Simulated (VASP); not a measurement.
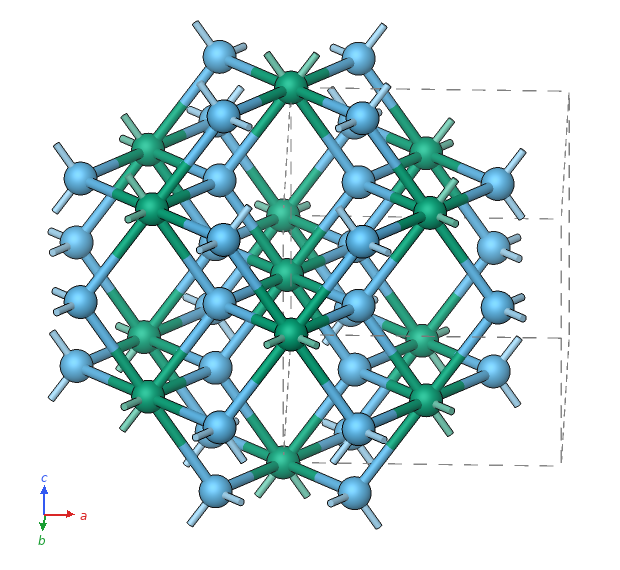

The picture shows a finite piece of the underlying net of a crystal structure, nodes on the atoms' positions. Nodes are coloured by topological kind. Edges to nodes outside the piece are drawn as stubs.

Describe the net.

Answer. A binodal (4,8)-connected, three-periodic net. It is the flu net, known from fluorite.

Give point symbol and coordination sequence of each kind of node.

Answer. 4-connected node: 4^6, sequence 4, 22, 24, 82, 64, 182; 8-connected node: 4^12.6^12.8^4, sequence 8, 12, 48, 42, 128, 92.

Origin of the net. Sn2Pt (space group Fm-3m, No. 225): an entry of the Crystallography Open Database, as set up for an electronic-structure calculation. Bonds are taken as Pt–Sn below 3.1 Å. The graph is simplified in the usual way: terminal and isolated atoms are pruned, two-connected atoms become edges. Sn is a 4-connected node; Pt is an 8-connected node, in the ratio 2:1.

Run time: the PBE single point behind this (3 atoms in its input) took 29 s on one MPI rank of Intel Xeon Platinum 8488C (Sapphire Rapids). Command: `mpirun -np 1 vasp_std > vasp.out`. The host was shared, so the time is rough.
